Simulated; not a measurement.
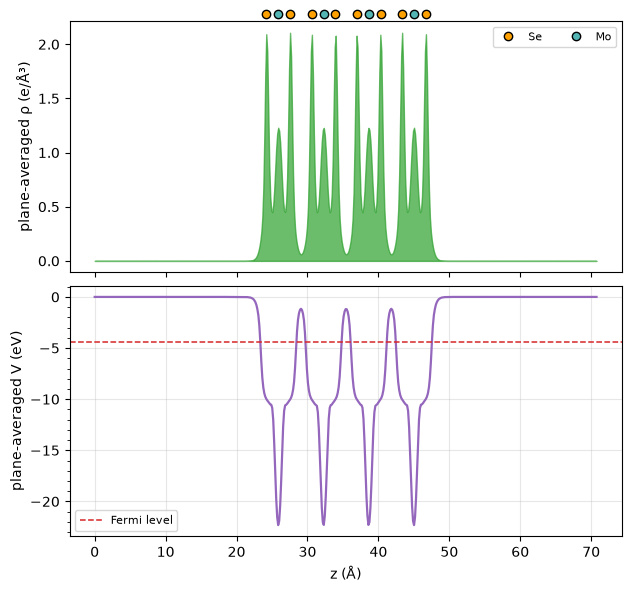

The picture shows: MoSe₂ (slab). Plane average of the electrostatic potential (local pseudopotential plus Hartree) felt by an electron and of the valence pseudo-density across the slab. Circles mark the heights of the atoms.

The calculation used an electronic-structure code, DFT PBE+D3(BJ), spin-orbit coupling, plane waves, PAW.

The density is the valence pseudo-density of a PAW calculation; it isn't the true density close to the nuclei.

```cif
data_structure
_symmetry_space_group_name_H-M 'P 1'
_symmetry_Int_Tables_number 1
_cell_length_a 3.2784
_cell_length_b 3.2784
_cell_length_c 70.8916
_cell_angle_alpha 90.000
_cell_angle_beta 90.000
_cell_angle_gamma 120.000
_cell_volume 659.85
loop_
_atom_site_label
_atom_site_type_symbol
_atom_site_fract_x
_atom_site_fract_y
_atom_site_fract_z
_atom_site_occupancy
Se1 Se 0.33333 0.66667 0.34159 1
Mo1 Mo 0.66667 0.33333 0.36522 1
Se2 Se 0.33333 0.66667 0.38885 1
Se3 Se 0.66667 0.33333 0.43148 1
Mo2 Mo 0.33333 0.66667 0.45509 1
Se4 Se 0.66667 0.33333 0.47870 1
Se5 Se 0.33333 0.66667 0.52130 1
Mo3 Mo 0.66667 0.33333 0.54491 1
Se6 Se 0.33333 0.66667 0.56852 1
Se7 Se 0.66667 0.33333 0.61115 1
Mo4 Mo 0.33333 0.66667 0.63478 1
Se8 Se 0.66667 0.33333 0.65841 1
```

How far above the Fermi level of the calculation is the vacuum level?

4.4 eV. The slab has a gap, so the Fermi level lies inside it and this isn't a work function in the metallic sense.

How thick is the slab, and how wide the vacuum?

The outermost nuclei are 22.5 Å apart, in 12 atomic planes; the empty part of the cell is 48.4 Å wide.

The run behind this (12 atoms in its input) took 4.3 min (wall time) on 8 threads of Intel Xeon Platinum 8375C (Ice Lake), with a peak memory of 13 GiB. The command was `dft run input.yaml --threads 8 --pin off --max-ram 22528MiB --backend cpu --events-out ev --progress --plain --runs-dir out`. The host was shared, so the time is rough. The program was a development build.
